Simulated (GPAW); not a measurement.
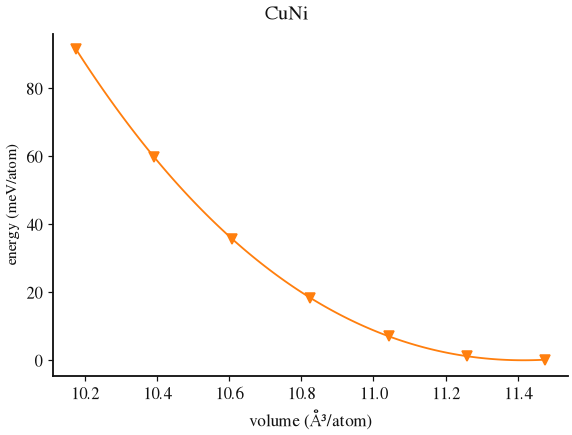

Plotted: energy against volume for CuNi, space group R-3m (No. 166).

Cell as given: a = 4.316 Å, b = 4.316 Å, c = 4.316 Å, α = 33.37°, β = 33.37°, γ = 33.37°; 2 atoms.

How it was computed, with GPAW 26.7.0: PAW DFT in plane waves, on a grid or in atomic orbitals, collinear spins; energies at scaled volumes of the given cell, shape and fractions fixed, counted from the fit's minimum, third-order Birch-Murnaghan fit. Level: PBE, collinear spin.

```csv
setting,value
k mesh,12×12×12
occupations,Fermi–Dirac
smearing width,0.05 eV
potentials,GPAW PAW data sets (gpaw data 1.2.1)
wave cutoff,600 eV
program settings,basis pw
```

Q: Give the fitted equation-of-state parameters.

A: A third-order Birch–Murnaghan fit gives V0 = 11.42 Å³/atom, B0 = 173 GPa and B′ = 5.0.

Caveats: nickel data set pressure off other codes; shape and atomic fractions are frozen while scaling, which makes layered, chain and framework solids too stiff.

Cost: the PBE equation of state behind this (2 atoms in its input) took 12 min of wall time on 4 MPI ranks of Arm Neoverse V2. The host was shared with other jobs, which can slow a run.
